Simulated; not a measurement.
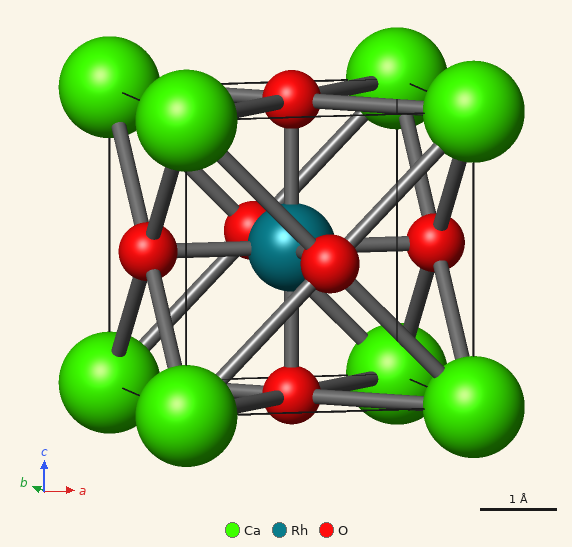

View slightly off an axis, drawn as a ball-and-stick model. The lines enclose the conventional unit cell; boundary atoms appear with their images.

Pairs joined by sticks: Ca–O up to 3.15 Å, O–Rh up to 2.49 Å (cut-off distances).

### Count the atoms and give the formula.

CaRhO3. The cell holds 1 Ca, 1 Rh, 3 O, counting shared atoms by their share.

### What kind of lattice is this?

Primitive cubic.

### What space-group symmetry does the structure have?

Pm-3m (No. 221), with Ca on 1a, Rh on 1b and O on 3c.

### Describe the environment of the Rh atoms.

Each Rh has six O in an octahedral arrangement at about 2.0 Å.

### Describe the bonded network.

The bonds build a three-dimensional framework.

The structure was taken from a structure listed in the Materials Project. Earlier steps of the study may have refined or changed the cell and positions. A calculation with the program used it as input.

Cost: the PBE single point behind this (10 atoms in its input) took 73 s (wall time) on one thread of Arm Neoverse V1, with a peak memory of 0.79 GiB. The host was shared, so the time is rough. The program was a development build.
